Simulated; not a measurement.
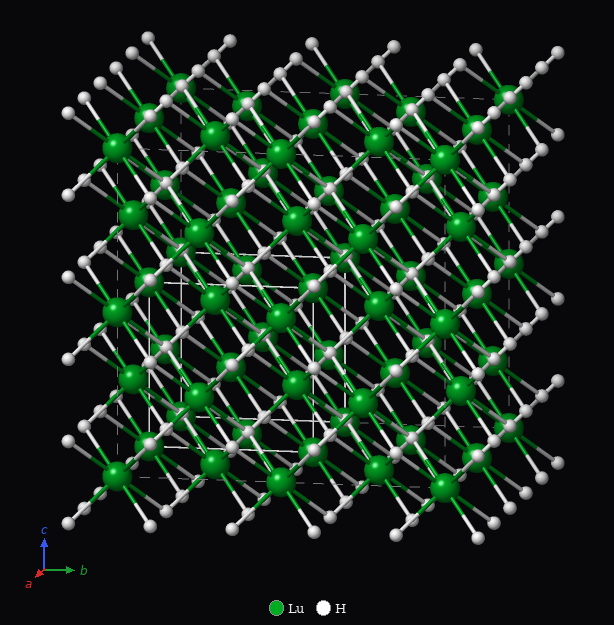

Shown here is a ball-and-stick view of the crystal, taken slightly off an axis. One conventional unit cell is drawn solid; the view covers 2×2×2 cells. Some neighbours outside the box are added.

Cell constants: a = 5.107 Å, b = 5.107 Å, c = 5.107 Å, α = 90.00°, β = 90.00°, γ = 90.00°.

Bonding distances used: H–Lu up to 2.79 Å (cut-off distances).

The composition is LuH2.

Q: Identify the Bravais lattice.

A: Face-centred cubic.

Q: Name the space group.

A: Fm-3m (No. 225), with Lu on 4a and H on 8c.

Q: What is the name of this structure type?

A: Fluorite (CaF₂ type).

Q: Which atoms are bonded to Lu?

A: Each Lu has eight H in a cubic arrangement at about 2.2 Å.

Q: How far does the bonding extend?

A: The bonds build a three-dimensional framework.

Provenance: a structure as deposited in the Crystallography Open Database, scaled to 104.5 % of the listed volume; not relaxed. A calculation with the program used it as input.

At this level of theory the cell isn't at rest (stretched, at -6 GPa), so its distances can differ from those at equilibrium, the more so the softer the solid.

Run time: the run behind this (3 atoms in its input) took 24 s of wall time on one thread of Arm Neoverse V1. The command was `dft run input.yaml --threads 1 --pin off --max-ram 2560MiB --backend cpu --events-out ev --progress --plain --runs-dir out`. The host was shared with other jobs. The program was a development build.
